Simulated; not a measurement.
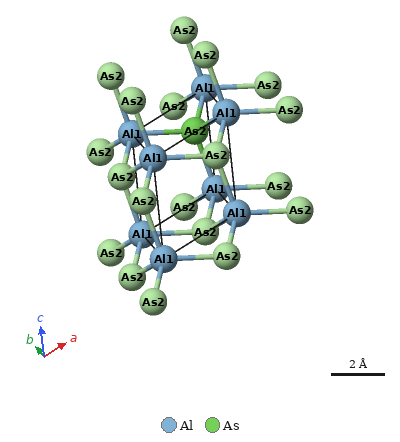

Figure 1. The input geometry of run 1 (ball-and-stick view of the reduced cell, seen slightly off an axis; neighbours outside the cell are drawn fainter; atoms are numbered from 1 in the order of the input). Near neighbours in the crystal (not all of them lie inside the picture): Al has 4 As at 2.46 Å; As has 4 Al at 2.46 Å.

**AlAs: a changed input and its effect**

System: AlAs (2 atoms in the cell).
Method of run 1: DFT, r2SCAN, plane waves, PAW, no spin polarisation.

The structure derives from a Materials Project entry. Text and figures count atoms from 1; the logs count them from 0 in places.

**Input, run 1**
```yaml
crystal:
  lattice:
    - [4.0065530061, 0.0, 0.0]
    - [-2.0032765031, 3.4697766758, 0.0002510881]
    - [0.0, 2.3134222504, 3.2817446665]
  atoms:
    - { symbol: Al, position: [0.0001555987, 0.0003111973, -0.0004560066] }
    - { symbol: As, position: [0.2498444013, 0.4996888027, 0.2504560066] }
basis:
  ecutwfc: 500
kpoints:
  mp_grid: { grid: [9, 9, 8] }
hamiltonian:
  xc: r2scan
scf:
  occupations: { method: gaussian, width: 0.02 }
  n_extra_bands: 1
output:
  forces: true
  eigenvalues: true
  stress: true
```

Command:
```bash
dft run input.yaml --threads 8 --pin off --max-ram 20480MiB --backend cpu --events-out ev --progress --plain --runs-dir out
```

Hardware: 8 threads of Intel Xeon @ 2.70GHz, 189 GiB of memory available, shared host.

**Output, shortened to warnings, some set-up lines, iterations and results (run 1)**
```
Basis set: ecut = 500 eV, 1169 PW (Γ), exchange–correlation on 120×120×120 points (64 copies of the dense FFT grid, shifted against one another)
Symmetry: 2 space group operations
k-points: 185 of 648 (time reversal used)
Initial density: superposition of atomic densities (neutral atoms: chi_scale 0, normalization atom), corrected by the library's trained network
[...]
SCF iter   1: F=—  HF=-5406.223092 eV  |F-HF|=—  |Δ(HF+E_count)|=         —  Δρ=3.11e-3  dr2=8.69e-3  dr2_τ=8.91e-3  ethr=1.77e-3  ⟨swp⟩=6.1  Hψ=12403  notcnv=0
SCF iter   2: F=—  HF=-5406.243921 eV  |F-HF|=—  |Δ(HF+E_count)|=   2.08e-2  Δρ=1.50e-3  dr2=9.78e-4  dr2_τ=2.80e-5  ethr=4.83e-5  ⟨swp⟩=2.6  Hψ=5290  notcnv=0
SCF iter   3: F=—  HF=-5406.243901 eV  |F-HF|=—  |Δ(HF+E_count)|=   2.09e-5  Δρ=7.14e-4  dr2=1.75e-4  dr2_τ=2.93e-6  ethr=5.43e-6  ⟨swp⟩=3.0  Hψ=3700  notcnv=0
SCF iter   4: F=—  HF=-5406.243945 eV  |F-HF|=—  |Δ(HF+E_count)|=   4.43e-5  Δρ=1.13e-4  dr2=3.24e-6  dr2_τ=5.27e-8  ethr=9.70e-7  ⟨swp⟩=2.0  Hψ=2561  notcnv=0
SCF iter   5: F=—  HF=-5406.243946 eV  |F-HF|=—  |Δ(HF+E_count)|=   1.26e-6  Δρ=1.54e-5  dr2=9.48e-8  dr2_τ=6.64e-10  ethr=1.80e-8  ⟨swp⟩=2.0  Hψ=2434  notcnv=0
SCF iter   6: F=-5406.243946 eV  HF=-5406.243946 eV  |F-HF|=3.56e-9  |Δ(HF+E_count)|=   6.50e-8  Δρ=3.29e-6  dr2=5.97e-9  dr2_τ=1.35e-10  ethr=5.27e-10  ⟨swp⟩=2.6  Hψ=7012  …
SCF 1 converged in 6 iterations: F = -5406.243946 eV  dr2 = 5.97e-9
SCF converged after 6 iterations
Free energy (F): -5406.243946 eV
Harris-Foulkes:  -5406.243946 eV  (|F-HF|=3.56e-9)
Internal energy: -5406.243946 eV  (E = F + TS)
E sigma→0 (E₀):  -5406.243946 eV
Fermi energy:    7.035520 eV
--- Per-component energies (eV) ---
  E_band       = -278.166631
  E_kinetic    = 126.931045
  E_local      = -2120.347681  (includes V_loc(G=0)·N_el)
  E_nonlocal   = -660.202597
  E_hartree    = 1134.867046
  E_xc         = -111.274884
  E_vxc        = -115.749386  (∫ρ·V_xc dr)
  E_paw        = -2321.246819  (= ΣΔE_a)
  E_vpaw       = 215.917385  (= ΣTr[D̂ρ^β])
  E_aug_tail   = -0.000007  (compensation charges beyond the density's cutoff)
  E_vtau       = 5.547830  (kinetic-family band-sum trace: ∫τ·v_τ [+ j·A + Jᵃ·Aᵃ] dr)
  E_ewald      = -1453.452535
  E_core_change = -1.517516  (= ΣΔE_core)
  E_smearing   = -0.000000  (= −TS)
  E_closure    = -0.000000  (closes the sum)
  Σ components = -5406.243946   (vs F -5406.243946, Δ=0.00e0)
--- Forces (eV/Å), atoms counted from 1 ---
  atom   1  Al     0.00000000     0.00008504     0.00069524
  atom   2  As    -0.00000000    -0.00008525    -0.00070049
  max |Σ_I F_I| component: 5.25e-6 eV/Å
--- Stress (GPa, compression-positive) ---
        0.359199       0.000000      -0.000000
        0.000000       0.354685       0.000309
       -0.000000       0.000277      -0.003437
  P = ⅓ Tr σ = 0.2368 GPa (2.368 kbar)
```

For run 2 the input was changed thus:
```diff
-  ecutwfc: 500
+  ecutwfc: "350 eV"
-  n_extra_bands: 1
+magnetization:
+  spin_polarized: true
```

How does run 2 compare with run 1?

With the same functional and potentials, run 2 lies 7.4 meV per atom higher (other lines of the input change too). With spin allowed, the absolute moment of the cell comes to 0.00 μB. No starting moments were typed, and not all magnetic orders were tried. The SCF takes 8 iterations against 6. The plane waves at Γ go from 1169 to 659. The two runs start from different initial densities, which also moves the count.

**Output, shortened to warnings, some set-up lines, iterations and results (run 2)**
```
Warning: basis.ecutwfc = 350 eV is below the records' recommended 500 eV, and the density's cutoff is lower with it unless basis.ecutrho_ratio is high enough to keep the records' density cutoff: compare with a run at a higher cutoff
Basis set: ecut = 350 eV, 659 PW (Γ), exchange–correlation on 100×100×100 points (64 copies of the dense FFT grid, shifted against one another)
Symmetry: 2 space group operations
k-points: 185 of 648 (time reversal used)
Initial density: superposition of atomic densities (chi_scale 0.1, normalization cell, long waves kept (reshape's long-wave potential 0.00 eV rms))
[...]
SCF iter   1: F=—  HF=-5406.122744 eV  |F-HF|=—  |Δ(HF+E_count)|=         —  Δρ=1.85e-2 (↑1.85e-2 ↓1.78e-2)  dr2=7.00e-1  dr2_τ=2.80e-3  dr2_m=6.34e-4  M=0.096 μB ∫|m|=0.096 …
SCF iter   2: F=—  HF=-5406.247528 eV  |F-HF|=—  |Δ(HF+E_count)|=         —  Δρ=1.91e-2 (↑1.84e-2 ↓1.91e-2)  dr2=7.72e-1  dr2_τ=2.97e-3  dr2_m=6.10e-4  M=0.000 μB ∫|m|=0.006 …
SCF iter   3: F=—  HF=-5406.190024 eV  |F-HF|=—  |Δ(HF+E_count)|=         —  Δρ=1.25e-2 (↑1.25e-2 ↓1.25e-2)  dr2=2.67e-1  dr2_τ=6.13e-4  dr2_m=0.00e0  M=0.000 μB ∫|m|=0.000 …
SCF iter   4: F=—  HF=-5406.206239 eV  |F-HF|=—  |Δ(HF+E_count)|=   1.62e-2  Δρ=8.74e-3 (↑8.74e-3 ↓8.74e-3)  dr2=1.15e-1  dr2_τ=2.83e-4  dr2_m=0.00e0  M=0.000 μB ∫|m|=0.000 …
SCF iter   5: F=—  HF=-5406.228782 eV  |F-HF|=—  |Δ(HF+E_count)|=   2.25e-2  Δρ=1.12e-3 (↑1.12e-3 ↓1.12e-3)  dr2=1.68e-3  dr2_τ=9.53e-6  dr2_m=0.00e0  M=0.000 μB ∫|m|=0.000 …
SCF iter   6: F=—  HF=-5406.229166 eV  |F-HF|=—  |Δ(HF+E_count)|=   3.83e-4  Δρ=2.88e-4 (↑2.88e-4 ↓2.88e-4)  dr2=9.57e-5  dr2_τ=3.46e-7  dr2_m=0.00e0  M=0.000 μB ∫|m|=0.000 …
SCF iter   7: F=—  HF=-5406.229201 eV  |F-HF|=—  |Δ(HF+E_count)|=   3.50e-5  Δρ=6.26e-5 (↑6.26e-5 ↓6.26e-5)  dr2=3.16e-6  dr2_τ=2.48e-8  dr2_m=0.00e0  M=0.000 μB ∫|m|=0.000 …
SCF iter   8: F=-5406.229204 eV  HF=-5406.229204 eV  |F-HF|=8.62e-8  |Δ(HF+E_count)|=   3.78e-6  Δρ=8.84e-6 (↑8.84e-6 ↓8.84e-6)  dr2=6.31e-8  dr2_τ=3.67e-10  dr2_m=0.00e0  …
SCF 1 converged in 8 iterations: F = -5406.229204 eV  dr2 = 6.31e-8
SCF converged after 8 iterations
Magnetization: 0.0000 μB (9.0000 up, 9.0000 down)
Absolute magnetization: 0.0000 μB (∫|ρ↑−ρ↓|)
Spin contamination: 0.0000 ħ² per cell (⟨S²⟩ above its minimum at these occupations)
Per-site moments (μB) at R_I (Å): [(0.0, 1.0128221924706082), (0.0, 1.0128221924706082)]
Free energy (F): -5406.229204 eV
Harris-Foulkes:  -5406.229204 eV  (|F-HF|=8.62e-8)
Internal energy: -5406.229204 eV  (E = F + TS)
E sigma→0 (E₀):  -5406.229204 eV
Fermi energy:    7.037341 eV
--- Per-component energies (eV) ---
  E_band       = -278.188628
  E_kinetic    = 126.934454
  E_local      = -2120.329963  (includes V_loc(G=0)·N_el)
  E_nonlocal   = -660.194748
  E_hartree    = 1134.840326
  E_xc         = -111.276441
  E_vxc        = -115.754233  (∫ρ·V_xc dr)
  E_paw        = -2321.232835  (= ΣΔE_a)
  E_vpaw       = 215.933268  (= ΣTr[D̂ρ^β])
  E_aug_tail   = 0.000052  (compensation charges beyond the density's cutoff)
  E_vtau       = 5.550336  (kinetic-family band-sum trace: ∫τ·v_τ [+ j·A + Jᵃ·Aᵃ] dr)
  E_ewald      = -1453.452535
  E_core_change = -1.517516  (= ΣΔE_core)
  E_smearing   = -0.000000  (= −TS)
  E_closure    = -0.000000  (closes the sum)
  Σ components = -5406.229204   (vs F -5406.229204, Δ=0.00e0)
--- Forces (eV/Å), atoms counted from 1 ---
  atom   1  Al     0.00000000     0.00010561     0.00069240
  atom   2  As    -0.00000000    -0.00010588    -0.00069149
  max |Σ_I F_I| component: 9.11e-7 eV/Å
--- Stress (GPa, compression-positive) ---
        0.427478       0.000000      -0.000000
        0.000000       0.423027       0.000657
       -0.000000       0.000622       0.066314
  P = ⅓ Tr σ = 0.3056 GPa (3.056 kbar)
```

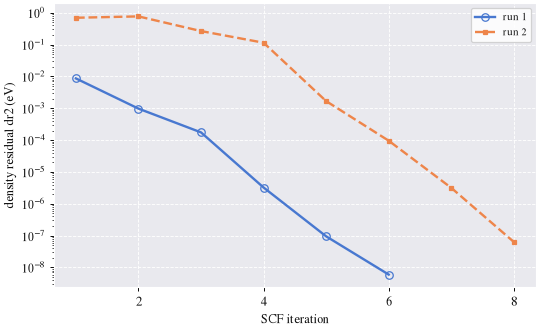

Figure 2. Convergence of the two runs: density residual dr2 against the SCF iteration. Run 1 takes 6 iterations in all, and run 2 takes 8.

**The two runs side by side**

| quantity | run 1 | run 2 |
| --- | --- | --- |
| outcome | converged | converged |
| free energy per atom (eV) | −2703.1220 | −2703.1146 |
| gap on the mesh (eV) | 1.87 | 1.87 |
| pressure (GPa) | 0.24 | 0.31 |
| largest force (eV/Å) | 0.001 | 0.001 |
| SCF iterations | 6 | 8 |
| irreducible k-points | 185 | 185 |
| plane waves at Γ | 1169 | 659 |
| net moment of the cell (μB) | – | 0.00 |
| absolute moment of the cell (μB) | – | 0.00 |
| wall time (shared host) | 4 s | 4.5 s |

For run 2: These settings are looser than, or depart from, a standard set-up, so the numbers are not reference values for this system. Warnings: the cutoff is below the recommended one; spin is on but no starting moments are given.
